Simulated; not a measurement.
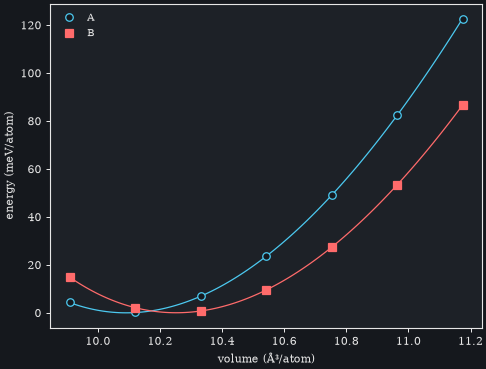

The figure compares two calculations of the energy against volume, each curve from its own zero. The first is for WC, space group Fm-3m (No. 225).

The cell holds 2 atoms.

How it was computed, with an electronic-structure code: plane-wave DFT, no spin polarisation; energies at scaled volumes of the given cell, shape and fractions fixed, counted from the fit's minimum, third-order Birch-Murnaghan fit. Level: PBEsol.

k mesh 10×10×10; occupations Fermi–Dirac; smearing width 0.05 eV; potentials built-in PAW; wave cutoff 420 eV; density cutoff 1680 eV.

In the second, the level changes from PBEsol to LDA.

> Which of A and B is the second calculation, and what did the change do?

A. The equilibrium volume falls from 10.25 to 10.09 Å³/atom (−1.6 %) and the bulk modulus rises from 390 to 406 GPa (+4.1 %).

V0 and the bulk modulus come from third-order Birch–Murnaghan fits.

Timing: 16 timed runs behind this (inputs of 2 atoms) took 1.4 to 11 s of wall time each (median 1.5 s), on 2 threads of Arm Neoverse N1. The hosts were shared, and the program was a development build.
